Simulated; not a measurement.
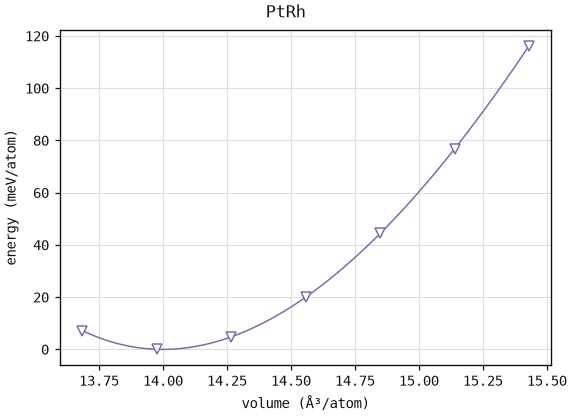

Plotted: energy against volume for PtRh, space group R-3m (No. 166).

The given structure:
```xyz
2
Lattice="1.3703 0.7911 4.4762 -1.3703 0.7911 4.4762 0.0000 -1.5822 4.4762" Properties=species:S:1:pos:R:3 pbc="T T T"
Pt    0.0000    0.0000    0.0000
Rh    0.0000    0.0000    6.7144
```

How it was computed, with an electronic-structure code: all-electron LAPW DFT, no spin polarisation; energies at scaled volumes of the given cell, shape and fractions fixed, counted from the fit's minimum, third-order Birch-Murnaghan fit. Level: LDA.

k mesh 11×11×11; occupations Fermi–Dirac; smearing width 0.05 eV; potentials all electron LAPW, scalar relativistic; program settings basis error eV/atom 0.001.

From this curve and the settings, what does the calculation give for the pressure at the same points?

The pressure falls from 7.53 GPa at volume 13.68 Å³/atom to −23.50 GPa at 15.43 Å³/atom, and changes sign near 14.00 Å³/atom.

| volume (Å³/atom) | pressure (GPa) |
| --- | --- |
| 13.68 | 7.53 |
| 13.97 | 0.53 |
| 14.27 | −5.61 |
| 14.56 | −11.01 |
| 14.85 | −15.74 |
| 15.14 | −19.88 |
| 15.43 | −23.50 |

Limits of the calculation: spin-orbit coupling left out, heavy elements; the atomic fractions, and in a volume scan the shape, are frozen while scaling, which makes layered, chain and framework solids too stiff.

The LDA equation of state behind this (2 atoms in its input) took 6.9 min of wall time on one thread of AMD EPYC 7R43 (Zen 3). The host was shared, and the program was a development build.
